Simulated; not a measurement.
System: In₂Au, space group Fm-3m (No. 225).

The given structure:
```
In Au
1.0
     0.00000    3.25100    3.25100
     3.25100    0.00000    3.25100
     3.25100    3.25100    0.00000
In Au
2 1
Direct
  0.25000 0.25000 0.25000
  0.75000 0.75000 0.75000
  0.00000 0.00000 0.00000
```

Computed with an electronic-structure code: periodic Kohn-Sham DFT of a crystal at fixed atoms, scaled to the stated factor times the given cell; pressure positive in compression. Level: LDA, no spin-orbit coupling.

```json
{"setting": "method", "value": "all-electron PAW"}
{"setting": "relativity", "value": "scalar"}
{"setting": "k mesh", "value": "10×10×10"}
{"setting": "occupations", "value": "Fermi–Dirac"}
{"setting": "smearing width", "value": "0.05 eV"}
{"setting": "nucleus", "value": "Gaussian"}
```

V(given) is 22.91 Å³/atom.

Describe the result: the pressure against V/V(given). The V/V(given) takes the values 0.94, 0.96, 0.98, 0.99, 1.00, 1.01, 1.02, 1.04, 1.06.

The pressure falls from 3.883 GPa at V/V(given) 0.94 to −4.728 GPa at 1.06, and changes sign near 0.98. The volume at zero pressure from a fit of the pressures is 22.5 Å³/atom. The bulk modulus from that fit is 76.9 GPa.

| V/V(given) | pressure (GPa) |
| --- | --- |
| 0.94 | 3.883 |
| 0.96 | 1.879 |
| 0.98 | 0.151 |
| 0.99 | −0.614 |
| 1.00 | −1.320 |
| 1.01 | −1.977 |
| 1.02 | −2.597 |
| 1.04 | −3.737 |
| 1.06 | −4.728 |

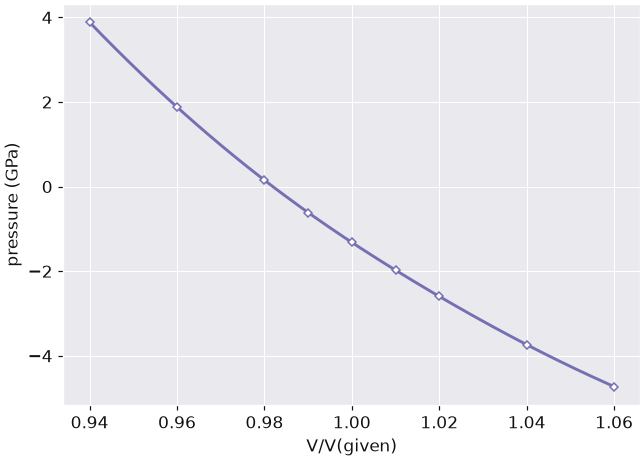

Limits of the calculation: no spin-orbit coupling on heavy atoms.

Timing: 9 timed runs behind this (inputs of 3 atoms) needed 17 to 35 s of wall time each (median 19 s), on one thread of Arm Neoverse V1. Launch command: `dft run input.yaml --threads 1 --pin off --max-ram 4096MiB --backend cpu --events-out ev --progress --plain --runs-dir out`. The hosts were shared, and the program was a development build.
